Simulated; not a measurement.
**Single-point calculation, with input and output: WS2**

- system: WS2 (P6₃/mmc, 6 atoms in the cell)
- method: DFT PBE, scalar-relativistic, plane waves, PAW, no spin polarisation

The structure was made by swapping elements on the sites of another compound; it need not be a known phase. It belongs to a series of runs on one base structure; here: Se -> S on all its sites. Figures and captions count atoms from 1; the log counts them from 0 in places.

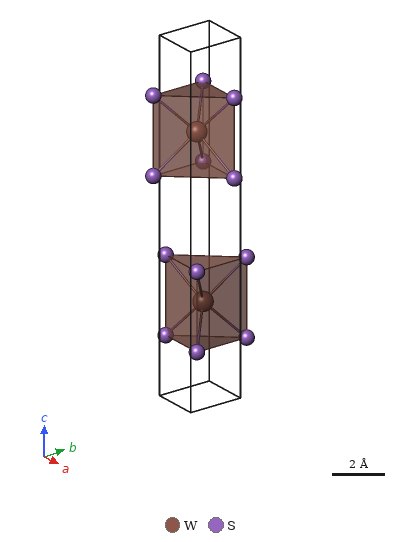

Figure 1. The input geometry (polyhedral view of the cell of the calculation, seen slightly off an axis; polyhedra are completed across the faces of the cell).

## Key numbers

| quantity | value |
| --- | --- |
| outcome | converged |
| space group (tolerance 0.01 Å) | P6₃/mmc (194) |
| electrons treated | 52 |
| free energy | −24382.8486 eV |
| Fermi energy | 9.753 eV |
| gap on the k-point mesh | 1.64 eV |
| pressure | 1.07 GPa |
| largest force (length of the vector) | 0.186 eV/Å |
| hardware | 1 thread of Intel Xeon (Granite Rapids), 32 GiB of memory available, shared host |
| wall time | 2.1 s |
| peak memory | 0.42 GiB |

## Notes

Spin–orbit coupling is left out, which matters for W.

## Input
```yaml
crystal:
  lattice:
    - [3.1528147155, 0.0, 0.0]
    - [-1.5764073577, 2.730417637, 0.0]
    - [0.0, 0.0, 14.2820145019]
  atoms:
    - { symbol: W, position: [0.6666666667, 0.3333333333, 0.75] }
    - { symbol: W, position: [0.3333333333, 0.6666666667, 0.25] }
    - { symbol: S, position: [0.3333333333, 0.6666666667, 0.861543119] }
    - { symbol: S, position: [0.6666666667, 0.3333333333, 0.361543119] }
    - { symbol: S, position: [0.3333333333, 0.6666666667, 0.638456881] }
    - { symbol: S, position: [0.6666666667, 0.3333333333, 0.138456881] }
basis:
  ecutwfc: 420
kpoints:
  mp_grid: { grid: [6, 6, 2] }
hamiltonian:
  xc: pbe
scf:
  occupations: { method: gaussian, width: 0.1 }
output:
  forces: true
  stress: true
  eigenvalues: true
```

Run as:
```bash
dft run input.yaml --threads 1 --pin off --max-ram 2560MiB --backend cpu --events-out ev --progress --plain --runs-dir out
```

## What the program printed
```
Engine: dft, x86_64-unknown-linux-gnu
Pseudopotentials: kind: paw
Pseudopotential: W, paw, valence charge 14, recommended cutoff 420 eV (normal), W.paw
Pseudopotential: S, paw, valence charge 6, recommended cutoff 420 eV (normal), S.paw
Functional definition: PBE
  parameter kappa = 0.804
  parameter beta = 0.06672455060314922
  exchange = pbe_x(kappa = kappa, mu = beta*pi^2/3)
  correlation = pbe_c(beta = beta)
Crystal: 6 atoms, lattice volume = 122.947 Å³
Basis set: ecut = 420 eV, 2387 PW (Γ), exchange–correlation on 48×48×192 points (8 copies of the dense FFT grid, shifted against one another)
Bands: 32, of which v1, the nominal top of the filled ones, is band 26 counted from 1 (25 counted from 0)
Symmetry: 24 space group operations
Space group: P63/mmc (ITA 194), of the structure as read, at distance tolerance 5.0e-5 Å
k-points: 14 of 72
Non-local potential: W, projectors of the file, l = 0: 3, l = 1: 2, l = 2: 2, l = 3: 1
Non-local potential: S, projectors of the file, l = 0: 2, l = 1: 2, l = 2: 2
PAW form: soft (Blöchl's): semilocal exchange-correlation on the pseudo side does not see the compensation charge
PAW one-centre angular grid: W, 590 points (default); XC on 64 Gauss nodes
PAW one-centre angular grid: S, 110 points (default); XC on 64 Gauss nodes
Initial density: superposition of atomic densities (neutral atoms: chi_scale 0, normalization atom), corrected by the library's trained network
Initial wavefunctions: pseudopotential atomic-orbital guess
Functional: x = pbe(κ = 0.804, μ = 0.2195149727645171), c = pbe(β = 0.06672455060314922)
SCF iter   1: F=—  HF=-24382.845776 eV  |F-HF|=—  |Δ(HF+E_count)|=         —  Δρ=5.81e-3  dr2=7.07e-2  ethr=1.77e-3  ⟨swp⟩=6.6  Hψ=2085  notcnv=0
preconditioner: auto → Resta (q_TF=auto, 2.364 Å⁻¹)  ε∞=6.8  [insulator: Δε(μ)=1.622 eV  Ē_g=8.313 eV  σ=0.100 eV  W_gap=1.00  n_scr=28 (ndim 8)  ℏωp=20.1 eV  f_vac=0.148  D(μ)=0.00/eV (n_scr^D=0)  ε∞_Penn≈6.8]
SCF iter   2: F=—  HF=-24382.844188 eV  |F-HF|=—  |Δ(HF+E_count)|=   1.59e-3  Δρ=2.93e-3  dr2=6.32e-3  ethr=1.36e-4  ⟨swp⟩=2.1  Hψ=660  notcnv=0  defer=1
SCF iter   3: F=—  HF=-24382.847125 eV  |F-HF|=—  |Δ(HF+E_count)|=   2.94e-3  Δρ=1.47e-3  dr2=2.22e-3  ethr=1.22e-5  ⟨swp⟩=2.4  Hψ=629  notcnv=0  defer=1
SCF iter   4: F=—  HF=-24382.848536 eV  |F-HF|=—  |Δ(HF+E_count)|=   1.41e-3  Δρ=2.00e-4  dr2=1.10e-4  ethr=4.26e-6  ⟨swp⟩=2.0  Hψ=623  notcnv=0  defer=1
SCF iter   5: F=—  HF=-24382.848592 eV  |F-HF|=—  |Δ(HF+E_count)|=   5.55e-5  Δρ=6.73e-5  dr2=1.31e-5  ethr=2.11e-7  ⟨swp⟩=2.0  Hψ=667  notcnv=0  defer=1
SCF iter   6: F=—  HF=-24382.848570 eV  |F-HF|=—  |Δ(HF+E_count)|=   2.20e-5  Δρ=2.38e-5  dr2=1.04e-6  ethr=2.52e-8  ⟨swp⟩=2.0  Hψ=626  notcnv=0  defer=1
SCF iter   7: F=-24382.848571 eV  HF=-24382.848571 eV  |F-HF|=3.88e-8  |Δ(HF+E_count)|=   1.34e-6  Δρ=4.36e-6  dr2=2.53e-8  ethr=1.92e-10  ⟨swp⟩=8.9  Hψ=2413  notcnv=0
SCF 1 converged in 7 iterations: F = -24382.848571 eV  dr2 = 2.53e-8
  greatest PAW one-centre occupation: 1.000 electrons in one spin orbital (limit 2), on the W atom at site 1 (counted from 0), in its partial waves of l = 0
SCF converged after 7 iterations
Free energy (F): -24382.848571 eV
Harris-Foulkes:  -24382.848571 eV  (|F-HF|=3.88e-8)
Internal energy: -24382.848571 eV  (E = F + TS)
E sigma→0 (E₀):  -24382.848571 eV
Fermi energy:    9.753126 eV
--- Per-component energies (eV) ---
  E_band       = -487.730678
  E_kinetic    = 1331.425482
  E_local      = -4890.750625  (includes V_loc(G=0)·N_el)
  E_nonlocal   = 114.531141
  E_hartree    = 2028.310842
  E_xc         = -923.887479
  E_vxc        = -829.459302  (∫ρ·V_xc dr)
  E_paw        = -19526.163259  (= ΣΔE_a)
  E_vpaw       = -270.098570  (= ΣTr[D̂ρ^β])
  E_aug_tail   = -0.000126  (compensation charges beyond the density's cutoff)
  E_ewald      = -2516.314548
  E_smearing   = -0.000000  (= −TS)
  E_closure    = 0.000000  (closes the sum)
  Σ components = -24382.848571   (vs F -24382.848571, Δ=0.00e0)
--- Forces (eV/Å), atoms counted from 1 ---
  atom   1  W     -0.00000000    -0.00000000     0.00000000
  atom   2  W     -0.00000000     0.00000000     0.00000000
  atom   3  S     -0.00000000    -0.00000000    -0.18620475
  atom   4  S      0.00000000     0.00000000    -0.18620475
  atom   5  S     -0.00000000    -0.00000000     0.18620475
  atom   6  S      0.00000000     0.00000000     0.18620475
  max |Σ_I F_I| component: 1.16e-17 eV/Å
--- Stress (GPa, compression-positive) ---
        2.314196      -0.000000       0.000000
       -0.000000       2.314196       0.000000
        0.000000       0.000000      -1.410912
  P = ⅓ Tr σ = 1.0725 GPa (10.725 kbar)
--- Band table (eV; the first three rows and the last of 14) ---
  k-point 0: bands = ["-65.0899", "-65.0899", "-29.3855", "-29.3855", "-29.1936", "-29.1936", "-29.1936", "-29.1936", "-5.9646", "-5.9314", "-4.4090", "-4.3413", "2.2929", "2.5552", "6.1329", "6.1329", "6.1342", "6.1342", "6.1915", "7.0217", "7.3616", "7.3616", "7.3668", "7.3668", "8.3651", "8.9408", "11.7950", "11.7950", "11.7971", "11.7971", "11.8688", "11.8688"]
  k-point 1: bands = ["-65.0899", "-65.0899", "-29.3855", "-29.3855", "-29.1936", "-29.1936", "-29.1936", "-29.1936", "-5.9483", "-5.9483", "-4.3750", "-4.3750", "2.4180", "2.4180", "6.1336", "6.1336", "6.1336", "6.1336", "6.5583", "6.5583", "7.3642", "7.3642", "7.3642", "7.3642", "8.7086", "8.7086", "11.7957", "11.7957", "11.7957", "11.7957", "11.8804", "11.8804"]
  k-point 2: bands = ["-65.0852", "-65.0852", "-29.3687", "-29.3687", "-29.2863", "-29.2863", "-29.2152", "-29.2152", "-5.5114", "-5.4786", "-4.2273", "-4.1684", "2.8245", "3.0838", "5.1021", "5.1111", "5.4713", "5.7993", "6.5633", "6.5676", "6.7409", "6.7482", "7.2621", "7.5952", "8.2480", "8.4928", "10.9634", "11.3697", "11.5451", "11.5775", "11.6302", "11.8009"]
  k-point 13: bands = ["-65.0685", "-65.0685", "-29.4637", "-29.4637", "-29.4301", "-29.4301", "-29.3097", "-29.3097", "-3.4096", "-3.4096", "-3.3683", "-3.3683", "3.0613", "3.0613", "3.4663", "3.4663", "4.3423", "4.3423", "4.9641", "4.9641", "5.5502", "5.5502", "6.3631", "6.3631", "8.8581", "8.8581", "10.8450", "10.8450", "12.0397", "12.0397", "12.8528", "12.8528"]
```

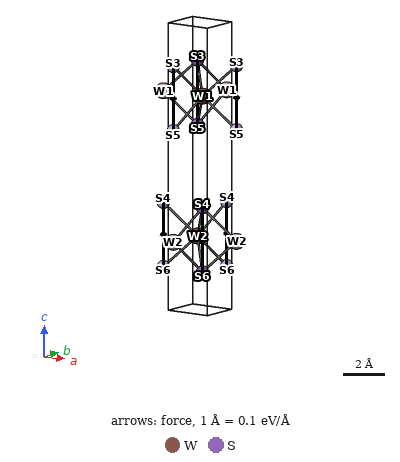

Figure 2. Forces on the atoms as black arrows (ball-and-stick view of the cell of the calculation, seen slightly off an axis; neighbours outside the cell are drawn fainter; atoms are numbered from 1 in the order of the input). The largest act on all 4 S atoms (0.19 eV/Å). The geometry is not a stationary point of this energy.

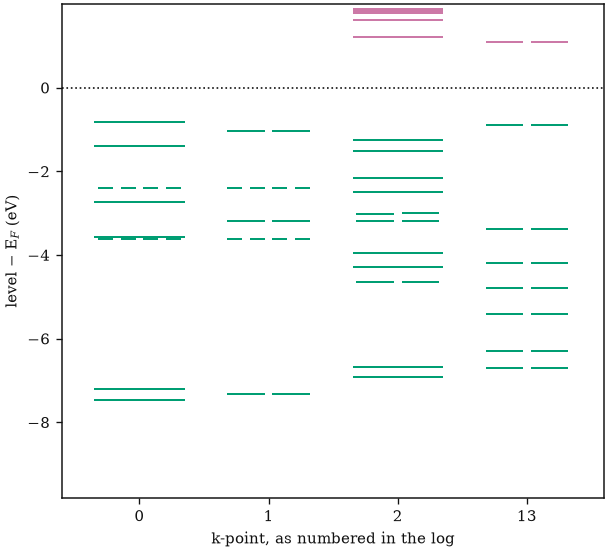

Figure 3. Kohn–Sham levels near the Fermi level (dotted) at the few k-points that the log prints; levels within 0.02 eV of each other stand side by side. Among these points the highest filled and lowest empty levels are 1.90 eV apart; the gap on the full mesh, 1.64 eV, has an edge at a point that isn't printed.
